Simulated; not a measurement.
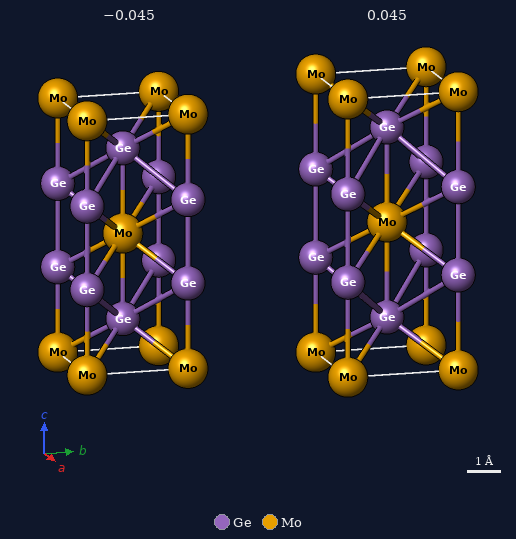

A crystal of Ge$_{2}$Mo (set up in I4/mmm), under equal strain along all axes (cell held, atoms relaxed), with energies (extrapolated to zero smearing) counted from the relaxed crystal, which is the row at zero. The picture shows the first and the last member. Style: ball-and-stick. Shown: the cell of the calculation, slightly off an axis.

Computed with an electronic-structure code: DFT PBE, scalar-relativistic, plane waves, PAW. (plane-wave cutoff 420 eV; k-point mesh 10 × 10 × 4; occupations gaussian; smearing width 0.1 eV; no spin polarisation; atoms relaxed in a fixed cell; force threshold 0.008 eV/Å)

| strain | energy (meV/atom) | a (Å) | c (Å) |
| --- | --- | --- | --- |
| −0.045 | 167.38 | 3.186 | 7.914 |
| −0.03 | 70.13 | 3.237 | 8.039 |
| −0.015 | 16.51 | 3.287 | 8.163 |
| 0.0 | 0.00 | 3.337 | 8.287 |
| 0.015 | ? | ? | ? |
| 0.03 | 55.89 | 3.437 | 8.536 |
| 0.045 | 118.74 | 3.487 | 8.660 |

One row is withheld. What does the calculation give there?

Answer. A parabola through three neighbouring rows (−0.015, 0.0, 0.03) gives, with Lagrange weights, (−0.3333)(16.51) + (1.0000)(0.00) + (0.3333)(55.89) = 13.13 meV/atom. The calculation gives 14.82 meV/atom (a = 3.387 Å, c = 8.411 Å). The estimate is 1.69 meV/atom too low. From the first member to the last: Ge–Ge 2.631 → 2.931 Å, Ge–Mo 2.658 → 2.957 Å, Ge–Mo 2.601 → 2.822 Å.

The whole series:

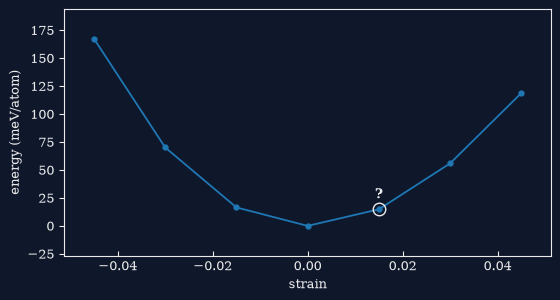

Wall time of the runs with 6 atoms in the input, where recorded: PBE single point, 25 s; PBE relaxation (6 runs), 71 s to 2.1 min each. They ran on one thread (processor not recorded). The times give a sense of scale, and aren't a controlled comparison. The program was a development build.
